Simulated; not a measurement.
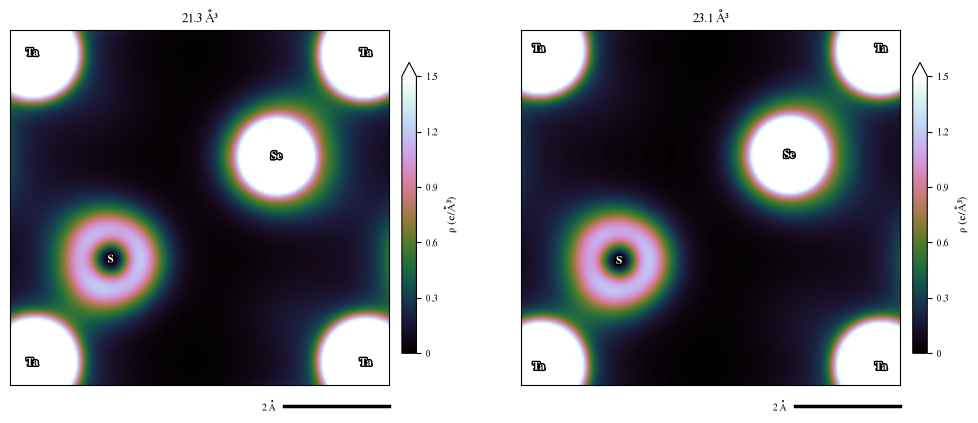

TaSeS. The valence pseudo-density of cells scaled evenly to different volumes (given per atom above each panel), on the (110) plane of each (indices in the axes of the cell below), at one length scale and on one colour scale.

A structure from a database of computed crystals, not necessarily the ambient phase.

Computed with Kohn-Sham DFT of a periodic cell, PBE, built-in PAW.

The density is the valence pseudo-density of a PAW calculation; it isn't the true density close to the nuclei.

The largest cell:

```yaml
crystal:
  lattice:
    - [3.50067, 0.00000, 0.00000]
    - [-1.75033, 3.03166, 0.00000]
    - [0.00000, 0.00000, 6.52547]
  atoms:
    - { symbol: Ta, position: [0.00000, 0.00000, 0.01060] }
    - { symbol: Se, position: [0.66667, 0.33333, 0.74391] }
    - { symbol: S, position: [0.33333, 0.66667, 0.24550] }
```

| volume (Å³/atom) | Ta–S contact in the plane (Å) | ρ at its midpoint (e/Å³) | pressure (GPa) | 
| --- | --- | --- | --- |
| 21.34 | 2.471 | 0.526 | 2.0 | 
| 22.65 | 2.521 | ? | ? | 
| 23.08 | 2.537 | 0.474 | −6.0 | 

Estimate the missing row, and compare with the calculation.

Answer. Over the known rows ln ρ falls by 1.58 per Å of Ta–S distance (the line through the two), which gives 0.486 e/Å³ at 2.521 Å; the calculation gives 0.486 e/Å³. For the pressure, a straight line in volume between the neighbouring rows gives −4.0 GPa; the calculation gives −4.3.

Cost: 3 timed runs behind this (PBE single point; inputs of 3 atoms) took 4.7 to 5.5 s of wall time each, on 2 threads of Intel Xeon at 2.7 GHz. Launch command: `dft run input.yaml --threads 2 --pin off --max-ram 5120MiB --backend cpu --events-out ev --progress --plain --runs-dir out`. The hosts were shared, so the times are rough. The program was a development build.
